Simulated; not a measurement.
Start from this file.

```yaml
crystal:
  lattice:
    - [2.44561, 0.00000, 0.00000]
    - [0.00000, 4.23346, 0.00000]
    - [0.00000, 0.00000, 6.72251]
  atoms:
    - { symbol: C, position: [0.50000, 0.66669, 0.50000] }
    - { symbol: C, position: [0.00000, 0.83331, 0.50000] }
    - { symbol: C, position: [0.50000, 0.16669, 0.00000] }
    - { symbol: C, position: [0.00000, 0.33331, 0.00000] }
    - { symbol: C, position: [0.00000, 0.66669, 0.00000] }
    - { symbol: C, position: [0.50000, 0.83331, 0.00000] }
    - { symbol: C, position: [0.00000, 0.16669, 0.50000] }
    - { symbol: C, position: [0.50000, 0.33331, 0.50000] }
```

Q: Work out the structure from the coordinates.

A: The element is carbon. Space group: Fmmm (No. 69). Lattice: face-centred orthorhombic. The cell holds eight atoms. Each C atom is coordinated by three C in a trigonal planar arrangement at 1.41 Å. The contacts within bonding distance build C layers parallel to (001).

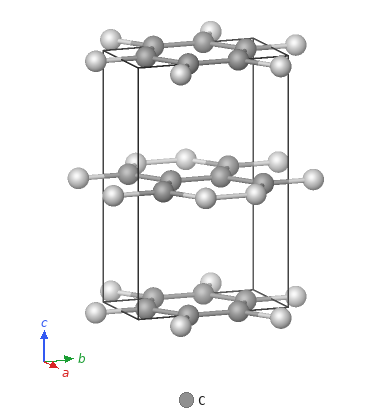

Ball-and-stick model, viewed slightly off an axis. The lines enclose the conventional unit cell; boundary atoms appear with their images. Atoms just outside the outline that bond to atoms inside are added, in fainter colours.

The initial geometry was a structure listed in the Materials Project. Earlier steps of the study may have refined or changed the cell and positions. It was run through an electronic-structure code as a DFT input.

Time and hardware: the LDA phonon run behind this took 43 s of wall time on one thread of Arm Neoverse V1, with a peak memory of 0.74 GiB. The command was `dft run input.yaml --threads 1 --pin off --max-ram 3072MiB --backend cpu --events-out ev --progress --plain --runs-dir out`. The host was shared, so the time is rough. The program was a development build.
